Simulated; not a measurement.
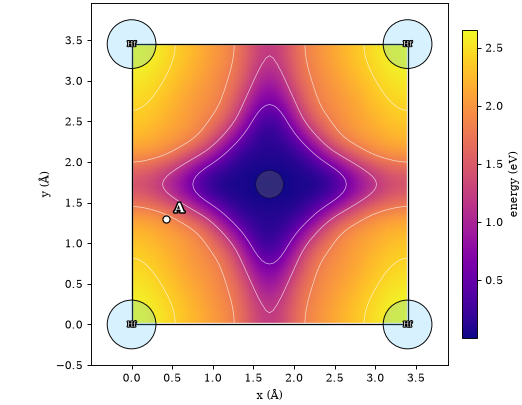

C on a HfS(100) slab cut from the P-6m2 phase, its upper half relaxed before the scan (4 atoms of substrate and one adsorbate in a 1 × 1 cell). 
- C is moved over the surface cell; relaxed at each place: the height of the adsorbate's atoms; substrate rigid; the origin of the map has the adsorbate above Hf4.
- Places are given modulo a cell vector. The map is drawn in real space over the plane of the surface.
- The scan uses an 8 × 8 grid; 25 points were computed and 39 follow by symmetry.
- Energies are in eV, from the lowest grid point.
- With one adsorbate in each 1 × 1 cell, its nearest image is 3.4 Å away, so neighbouring adsorbates interact.
- Method: DFT PBE, scalar-relativistic, plane waves, PAW. Settings: cutoff 420 eV, k-mesh 8×8×1, gaussian smearing 0.1 eV, no spin polarisation.

In the figure: a smooth colour map with a few white contour lines, labelled circles for the atoms of the top layer and small ones for the second layer, the outline of one cell of the plane, the point A. Between grid points the surface is interpolated.

**Which way does the force act at A, and how strong is it?**

A, at (1/8, 3/8) of the cell vectors, is not a stationary point. The computed force is 1.7 eV/Å in the plane, pointing up and right in the picture (components 0.7 and 1.6 eV/Å).

PAW datasets: the set soft_1.

The run behind this (5 atoms in its input) took 13 min (wall time) on 2 threads of Intel Xeon 6975P-C (Granite Rapids). Launch command: `dft run input.yaml --threads 2 --pin off --max-ram 6144MiB --backend cpu --events-out ev --progress --plain --runs-dir out`. The host was shared with other jobs. The program was a development build.
